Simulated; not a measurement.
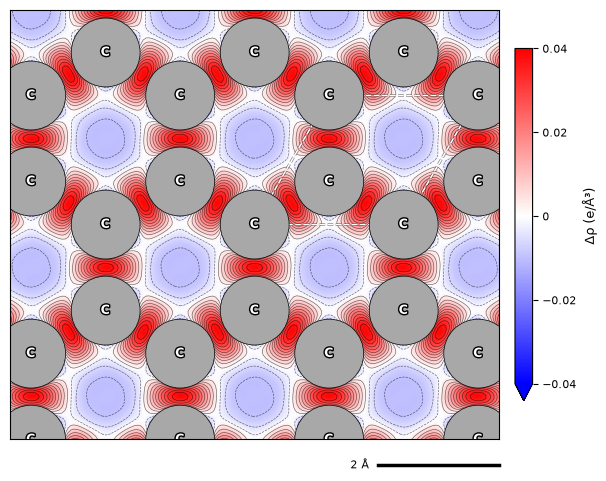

C. Difference of the valence pseudo-densities of two functionals at the same geometry, on the (010) plane of the calculation cell: one of LDA and r2SCAN less the other.

Both computed with an electronic-structure code (plane waves, PAW), on the same k-point mesh. Grey discs cover the atomic cores.

Question: Which was subtracted from which, and what does the map show?

Answer: It is r2SCAN less LDA. Against LDA, r2SCAN gives more density around C (+0.014 e/Å³ on average at 0.8 Å from the nucleus) and a change of +0.039 e/Å³ at the midpoint of C–C.

Of two timed runs behind this (inputs of 2 atoms), the shorter took 28 s of wall time and the longer 39 s, on one thread of Intel Xeon Platinum 8375C (Ice Lake). The hosts were shared, so the times are rough. The program was a development build.
